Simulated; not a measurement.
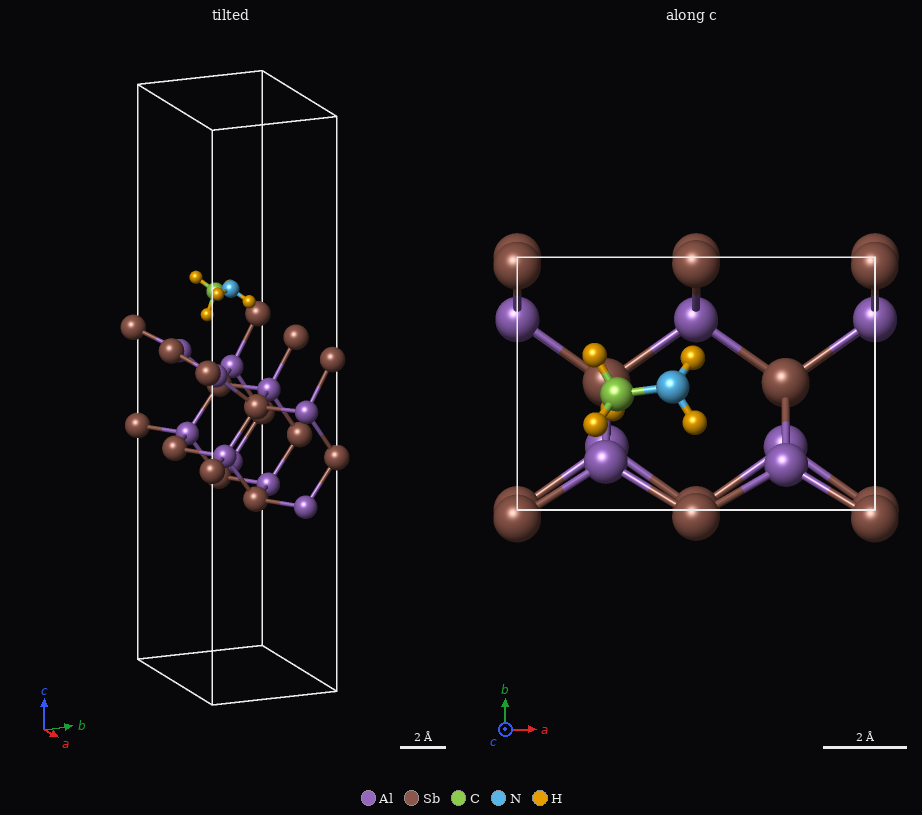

Ball-and-stick model, viewed slightly off an axis and along the c axis. Lines trace the edges of the simulation cell. Cell: a = 8.696 Å, b = 6.149 Å, c = 27.045 Å, α = 90.00°, β = 90.00°, γ = 90.00°.

- Chemical formula Al₈Sb₈H₅CN.
- In the cell are 8 Al, 8 Sb, 5 H, 1 C, 1 N, which makes 1 formula unit.
- Each C has three H and one N in a distorted tetrahedral arrangement (about 1.1 Å to H, 1.4 Å to N). The neighbours of N are two H and one C in a trigonal pyramidal arrangement (about 1.0 Å to H, 1.4 Å to C).

Starting structure: a structure based on an entry of the Crystallography Open Database, from which, or from its relaxed cell, a slab was cut and an adsorbate added. The atoms were relaxed in a fixed cell with DFT PBE+D3(BJ), scalar-relativistic, plane waves, PAW, but for eight held in place.

Some atoms or directions were held in place while the rest relaxed, and force components of up to 1.1 eV/Å remain.

Cost: the PBE+D3(BJ) relaxation behind this (23 atoms in its input) took 20 min of wall time on 4 threads of Arm Neoverse V2, with a peak memory of 2.7 GiB. The host was shared, and the program was a development build.
